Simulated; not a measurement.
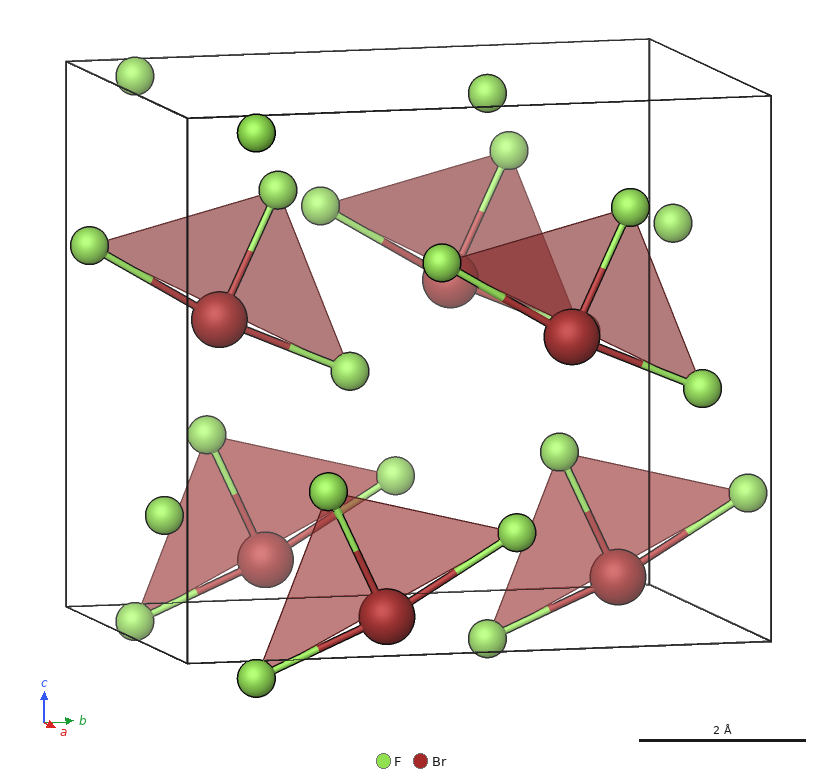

Structure drawing (polyhedral), viewed slightly off an axis. Thin lines show the conventional unit cell, with boundary atoms drawn in all their periodic places. A few atoms beyond the faces are included. Cell: a = 5.33 Å, b = 7.33 Å, c = 6.64 Å, α = 90.00°, β = 90.00°, γ = 90.00°.

Provenance: a structure as deposited in the Crystallography Open Database, scaled to 100.9 % of the listed volume; not relaxed. An electronic-structure calculation with the program was run on it.

**What can be read from this drawing?**

The formula is BrF$_{3}$. Space group Cmc2_1 (No. 36), lattice base-centred orthorhombic. Atoms per cell: 16 (4 Br, 12 F). The coordination shell of F holds one Br at about 1.7 to 1.9 Å. The neighbours of Br are three F in a distorted T-shaped arrangement at about 1.7 to 1.9 Å. The bonds build separate BrF3 groups.

Theory: DFT, PAW plane waves, r2SCAN. Numerical settings: E_cut = 500 eV, k-points about 0.24 Å⁻¹ apart, Fermi-Dirac smearing of 0.021 eV, no spin polarisation.

**Does it come out as a metal, or with a gap?**

An insulator at this level, with a gap of 3.04 eV on the k-mesh.

**What net charge does each kind of atom have (Bader)?**

Br +1.65 e; F -0.60 to -0.50 e.

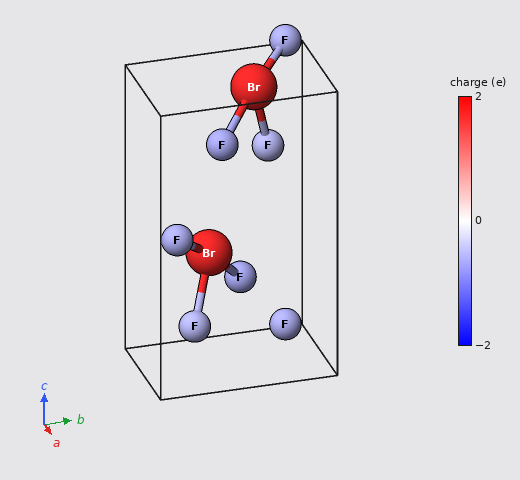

The atoms coloured by those charges. The run's cell of 8 atoms is drawn, so axes and origin can differ from the first picture.

**Has the structure come to rest?**

No. The largest force is 1.01 eV/Å. The pressure is 3.3 GPa. The stress isn't hydrostatic: its largest component is 5.7 GPa in size.

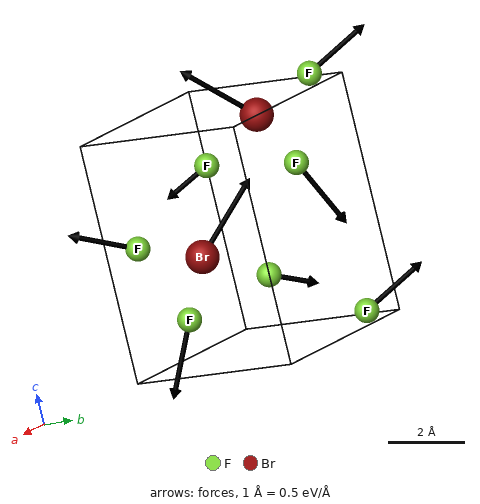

The forces as arrows. The run's cell of 8 atoms is drawn, so axes and origin can differ from the first picture.

Cost: the run behind this (8 atoms in its input) took 2 min of wall time on one thread (processor not recorded). The program was a development build.
